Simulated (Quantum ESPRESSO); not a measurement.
System: InPd (space group Pm-3m).

How it was computed, with Quantum ESPRESSO 7.5: plane-wave DFT, no spin polarisation; energies at scaled volumes of the given cell, shape and fractions fixed, counted from the fit's minimum, third-order Birch-Murnaghan fit. All runs: no spin polarisation.

- occupations: Fermi–Dirac
- smearing width: 0.05 eV

Settings that differ: r2SCAN: density cutoff 3810 eV, wave cutoff 952 eV, k mesh 6×6×6, potentials SG15-PBE-1.2; LDA: density cutoff 6100 eV, wave cutoff 762 eV, k mesh 8×8×8, potentials GBRV-1.5-LDA.

Describe the result: the energy against volume, with one curve for each functional. The cases: r2SCAN; LDA.

The fitted equilibrium volumes, smallest first, are LDA 16.591, r2SCAN 17.248 Å³/atom. The fitted bulk moduli, smallest first, are r2SCAN 131.8, LDA 156.6 GPa.

r2SCAN:
```tsv
volume (Å³/atom)	energy (meV/atom)
16.46	16.46
16.81	4.85
17.16	0.17
17.51	1.57
17.86	8.29
18.21	19.53
18.56	34.50
```

LDA:
```tsv
volume (Å³/atom)	energy (meV/atom)
16.46	0.48
16.81	1.44
17.16	8.92
17.51	22.03
17.86	40.15
18.21	62.47
18.56	88.22
```

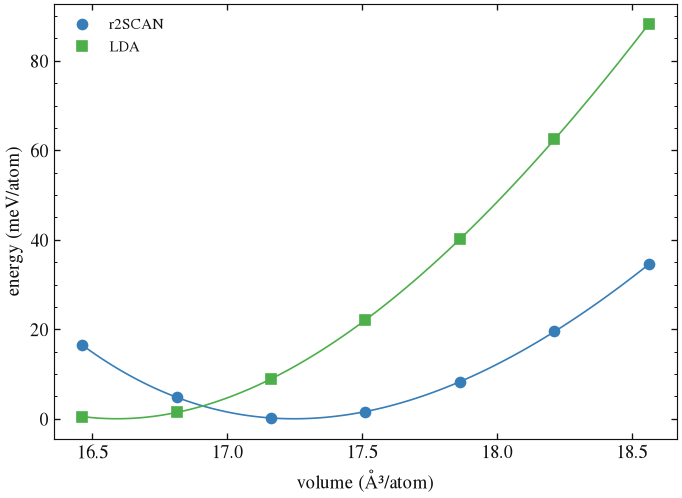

Note: coarse mesh (r2SCAN); potentials made for another functional (r2SCAN).

Wall-clock times with 2 atoms in the input: LDA single point (7 runs), 8.6 to 10 s each; LDA equation of state, 65 s; r2SCAN single point (7 runs), 62 to 80 s each; r2SCAN equation of state, 8.4 min. They ran on 2 MPI ranks of Intel Xeon 6975P-C (Granite Rapids). This isn't a like-for-like benchmark. The hosts were shared, so the times are rough.
